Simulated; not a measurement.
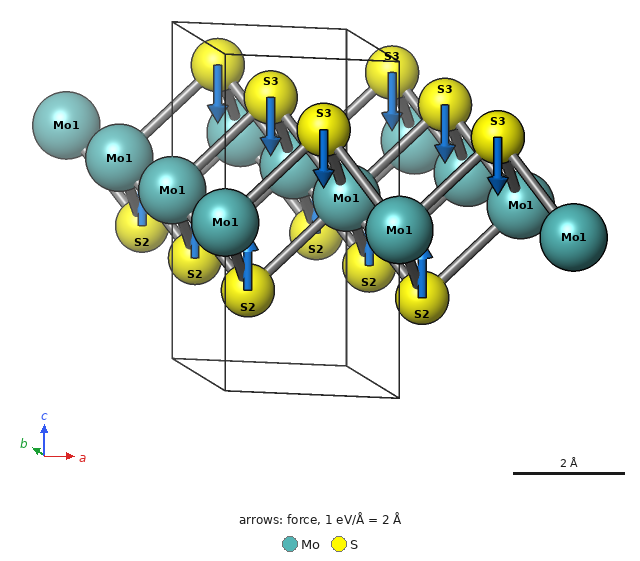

Starting geometry of crystalline MoS2 (set up in P-3m1) with the computed forces as blue arrows. Style: ball-and-stick. Shown: the cell of the calculation, repeated 2 × 3 × 1 with one cell outlined, slightly off an axis.

Case: volume × 1.10, shape and atoms relaxed.

Level of theory: DFT PBE+D3(BJ), scalar-relativistic, plane waves, PAW.

The input:
```yaml
crystal:
  lattice:
    - [3.2251584965, 0.0, 0.0]
    - [-1.6125792482, 2.7930691892, 0.0]
    - [0.0, 0.0, 6.1891958425]
  atoms:
    - { symbol: Mo, position: [0.0, 0.0, 0.5] }
    - { symbol: S, position: [0.3333333333, 0.6666666667, 0.2418250045] }
    - { symbol: S, position: [0.6666666667, 0.3333333333, 0.7581749955] }
basis:
  ecutwfc: 420
kpoints:
  mp_grid: { grid: [18, 18, 8] }
hamiltonian:
  xc: pbe
  dispersion: d3bj
scf:
  occupations: { method: gaussian, width: 0.1 }
output:
  forces: true
  stress: true
  eigenvalues: true
relax:
  adjacent_minimum: "off"
  f_tol: 0.01
  max_steps: 30
  cell: { stress_tol: 0.1, fix: [volume] }
```

Launched with:
```bash
dft run input.yaml --threads 1 --pin off --max-ram 2560MiB --backend cpu --events-out ev --progress --plain --runs-dir out
```

Q: What follows when this structure is relaxed?

A: It isn't relaxed: the largest force vector, on S atoms, is 0.55 eV/Å. The atoms end up moving mostly along the starting forces (cosine between the two patterns 1.00). The largest moves relative to the cell, 0.054 Å, are those of S2 and S3. S3 goes along −c. Mo stays in place. The drawn cell changes at constant volume: a = b 3.225 → 3.188 Å (−1.2 %), c 6.189 → 6.335 Å (+2.4 %). Near-neighbour distances that change, for instance: Mo1–S2 2.454 → 2.427 Å. The space group stays P-3m1 (No. 164). The energy falls by 9.1 meV per atom in 3 accepted moves (4 points after the start). The largest force component goes from 0.55 to 0.0021 eV/Å. Pressure: −6.66 GPa at the start and −2.53 GPa at the end. At 1 point the geometry stayed and the basis and grid were re-selected for the new cell (energy shift of less than 0.05 meV per atom at most each time). Cost: 49 s on 1 thread of Intel(R) Xeon(R) Platinum 8488C (Sapphire Rapids), on a shared host, peak memory 0.57 GiB.
